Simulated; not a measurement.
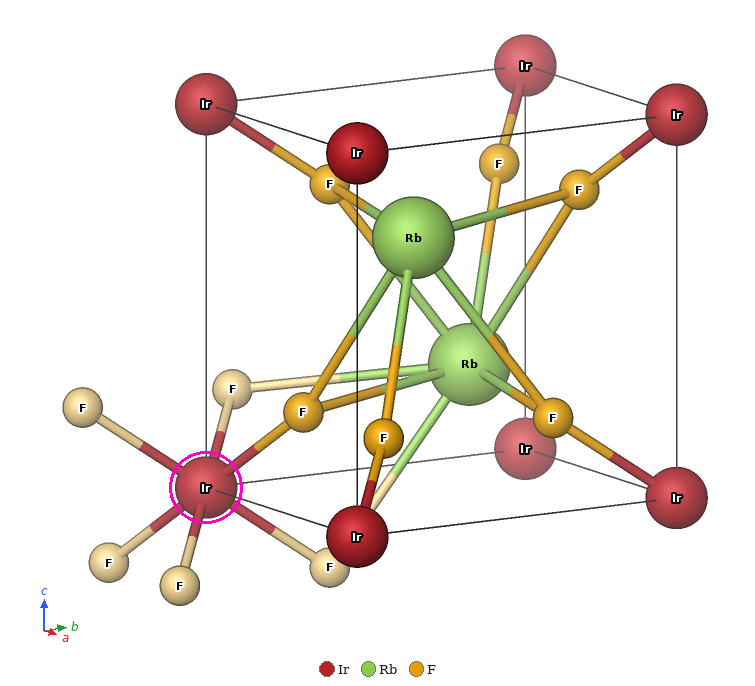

We look at a ball-and-stick model of the crystal slightly off an axis. The conventional unit cell is outlined; an atom on or near a face, edge or corner is repeated at each equivalent position. The neighbours of the ringed atom that lie outside the box are added in fainter colours.

> Read off the composition.

Rb$_{2}$IrF$_{6}$. The cell holds 2 Rb, 1 Ir, 6 F, counting shared atoms by their share.

> Look at the ringed atom: what is it and what does it bond to?

It is the only iridium atom in the cell, bonded to six F in an octahedral arrangement.

> Which of the Bravais lattices applies?

Primitive hexagonal lattice; the crystal system is trigonal.

> Determine the space group.

P-3m1 (No. 164), with Ir on 1a, Rb on 2d and F on 6i.

> Does the bonding give isolated units, chains, sheets or a framework?

With all bonds counted the structure is a three-dimensional framework. Leaving out the bonds to Rb, what remains is separate IrF6 groups.

The picture shows a measured structure from the Crystallography Open Database, scaled to 98.0 % of the listed volume; the geometry isn't optimised. The program was used for an electronic-structure calculation on it.

At this level of theory the cell isn't at rest (compressed, at 7 GPa and force components up to 0.9 eV/Å), so its distances can differ from those at equilibrium, the more so the softer the solid.

The run behind this (9 atoms in its input) took 2.7 min on one thread (processor not recorded). The program was a development build.
